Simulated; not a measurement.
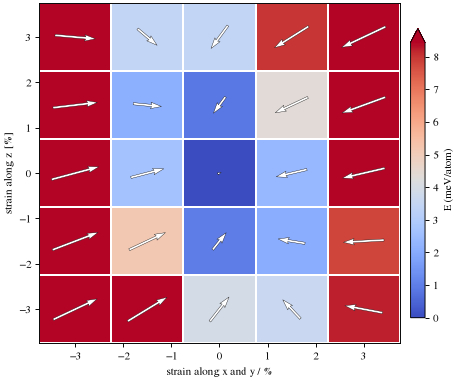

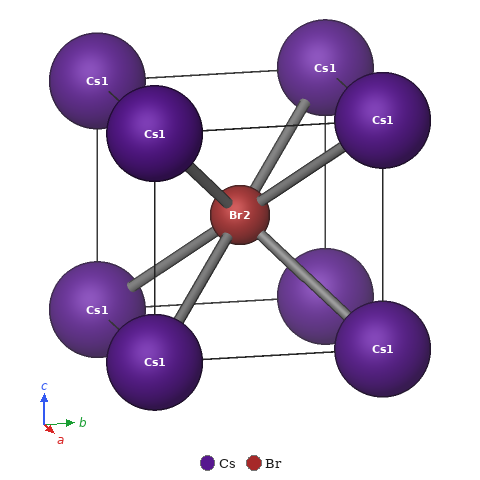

Energy landscape of CsBr (Pm-3m, No. 221; 2 atoms in the cell). The cell is strained homogeneously, by one strain along x and y and another along z, with fractional coordinates fixed (x, y and z along the cube axes). Coordinates scanned: (1) strain along x and y; (2) strain along z. The grid has 5 × 5 points. Points are written as (first, second). Energies: meV/atom, counted from the lowest grid point. The calculation used DFT LDA, scalar-relativistic, plane waves, PAW. Settings: cutoff 420 eV, k-mesh 6×6×6, gaussian smearing 0.05 eV, no spin polarisation.

In the figure: one coloured cell a grid point, arrows along the force (downhill), their lengths compressed, one colour for all values above the top of the scale. The second picture is the structure at the lowest point

Question: What does the map say about the system?

Answer: The lowest grid point is at (0.0 %, 0.0 %). It is the only kind of minimum in the scanned range. The highest grid point, (−3.0 %, −3.0 %), lies 21.8 meV/atom above the lowest. Round the minimum the valley is somewhat tilted: raising strain along x and y shifts the best value of strain along z downwards (coupling k₁₂/√(k₁₁k₂₂) about 0.4). The gap on the k-mesh is 4.5 eV at the lowest point and runs from 4.2 to 4.5 eV over the map.

The values on the grid:

```csv
"strain along z ↓, strain along x and y →",−3.0,−1.5,0.0,1.5,3.0
3.0,8.5,3.4,3.4,8.0,16.6
1.5,8.8,2.1,0.9,4.4,12.1
0.0,11.0,2.7,0.0,2.3,9.1
−1.5,15.2,5.2,1.0,2.0,7.8
−3.0,21.8,9.7,3.9,3.6,8.2
```
